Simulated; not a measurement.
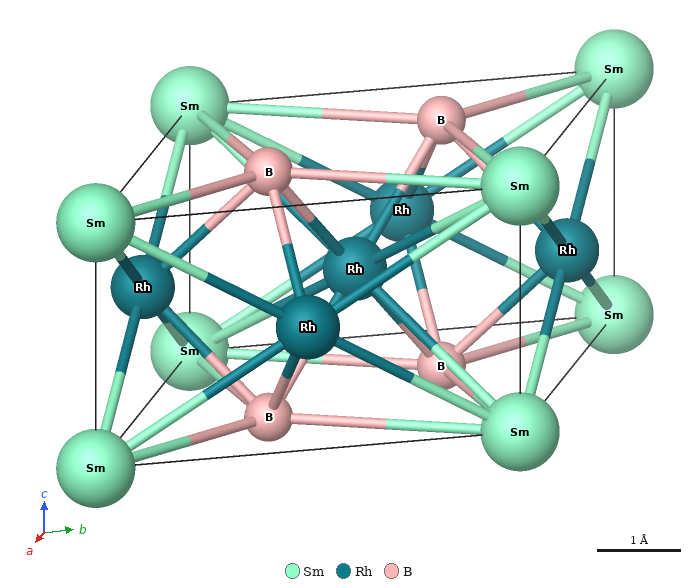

View slightly off an axis, drawn as a ball-and-stick model. The edges of the conventional unit cell are marked.

Q: What composition does the cell have?

A: SmB$_{2}$Rh$_{3}$. The cell holds 1 Sm, 2 B, 3 Rh, counting shared atoms by their share.

Q: What lattice type does the structure have?

A: Primitive hexagonal.

Q: Name the space group.

A: P6/mmm (No. 191), with Sm on 1a, Rh on 3g and B on 2c.

Q: What structure family is shown?

A: CeCo₃B₂ type.

The model is a structure as deposited in the Crystallography Open Database, scaled to 96.6 % of the listed volume; its atoms and cell weren't optimised. It went into a calculation with the program.

At this level of theory the cell isn't at rest (compressed, at 11 GPa), so its distances can differ from those at equilibrium, the more so the softer the solid.

The run behind this (6 atoms in its input) took 2.9 min of wall time on one thread (processor not recorded). The program was a development build.
